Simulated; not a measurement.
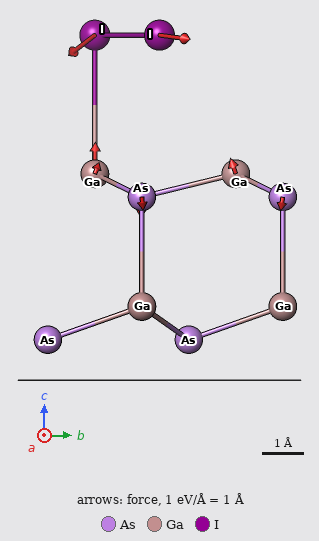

Starting geometry of a slab of composition Ga₄As₄I (cut from the F-43m phase) with the computed forces as red arrows. The picture is a ball-and-stick view of the cell of the calculation, outlined in the plane, without the vacuum (origin shifted), seen along the a axis.

Case: 1 I2 a cell, flat, over a top Ga site. The slab is the (1 1 1) face of GaAs with I2 on it. 8 atoms are held fixed.

Computed with DFT PBE+D3(BJ), scalar-relativistic, plane waves, PAW.

The input:
```yaml
crystal:
  lattice:
    - [8.0267120225, 0.0, 0.0]
    - [-4.0133560112, 6.9513365203, 0.0]
    - [0.0, 0.0, 22.0961143265]
  atoms:
    - { symbol: As, position: [0.5, 0.0, 0.3620546076] }
    - { symbol: As, position: [0.5, 0.5, 0.3620546076] }
    - { symbol: As, position: [0.0, 0.0, 0.3620546076] }
    - { symbol: As, position: [0.0, 0.5, 0.3620546076] }
    - { symbol: Ga, position: [0.1666666667, 0.8333333333, 0.3991300342] }
    - { symbol: Ga, position: [0.1666666667, 0.3333333333, 0.3991300342] }
    - { symbol: Ga, position: [0.6666666667, 0.8333333333, 0.3991300342] }
    - { symbol: Ga, position: [0.6666666667, 0.3333333333, 0.3991300342] }
    - { symbol: As, position: [0.6666666667, 0.8333333333, 0.5214078716] }
    - { symbol: As, position: [0.6666666667, 0.3333333333, 0.5214078716] }
    - { symbol: As, position: [0.1666666667, 0.8333333333, 0.5214078716] }
    - { symbol: As, position: [0.1666666667, 0.3333333333, 0.5214078716] }
    - { symbol: Ga, position: [0.3333333333, 0.6666666667, 0.547140938] }
    - { symbol: Ga, position: [0.3333333333, 0.1666666667, 0.547140938] }
    - { symbol: Ga, position: [0.8333333333, 0.6666666667, 0.547140938] }
    - { symbol: Ga, position: [0.8333333333, 0.1666666667, 0.547140938] }
    - { symbol: I, position: [0.3333333333, 0.6666666667, 0.7019192827] }
    - { symbol: I, position: [0.7293184029, 0.8958787255, 0.7019192827] }
basis:
  ecutwfc: 420
kpoints:
  mp_grid: { grid: [2, 2, 1] }
hamiltonian:
  xc: pbe
  dispersion: d3bj
scf:
  occupations: { method: gaussian, width: 0.05 }
output:
  forces: true
  eigenvalues: true
  write_density: true
  write_potential: true
  elf: true
  volumetric_format: npy
relax:
  adjacent_minimum: "off"
  f_tol: 0.04
  max_steps: 100
  constraints: [{ sites: [0, 1, 2, 3, 4, 5, 6, 7] }]
efield:
  axis: 3
  dipole_correction: true
  ramp_width: 0.04
```

Launched with:
```bash
dft run input.yaml --threads 4 --pin off --max-ram 10240MiB --backend cpu --events-out ev --progress --plain --runs-dir out
```

Q: Is this structure relaxed? If not, where do the atoms go?

A: It isn't relaxed: the largest force vector, on I18, is 1.20 eV/Å. The final displacements follow the starting forces only in part (cosine between the two patterns 0.46). The largest move is that of I18, 1.90 Å at 71° to the normal (−c side). By element the largest moves are I 1.90 Å, Ga 0.27 Å, As 0.17 Å. The cell stays as it was. Near-neighbour distances that change, for instance: Ga16–I18 3.912 → 2.552 Å, I17–I18 2.764 → 4.013 Å, Ga13–I17 3.420 → 2.552 Å, Ga6–As12 2.702 → 2.542 Å. New near contacts form: Ga16–I18 (3.91 → 2.55 Å). Near contacts open: I17–I18 (2.76 → 4.01 Å). Bond angles that change, for instance: As9–Ga13–As11 114.5° → 104.1°, Ga8–As10–Ga16 103.8° → 113.5°, Ga13–As12–Ga14 114.5° → 108.7°. After 20 accepted moves (22 points after the start) the energy has fallen by 2.212 eV per cell of the calculation. The largest force component left free by the constraints goes from 0.92 to 0.0044 eV/Å. The line search rejected the trial step at point 21 of the run, counted from 0. 1 step only repeated the SCF at the same geometry. The forces were under the threshold at step 11 (counted from 0), but the run went on from there. Cost: 6.7 min on 4 threads of Arm Neoverse V2 (shared host), peak memory 3.5 GiB.

Limits of the set-up: the k-point mesh may be coarse for a cell with partly filled bands; the periodic images lie only 8.0 Å apart, so the values are limited by the cell's size.
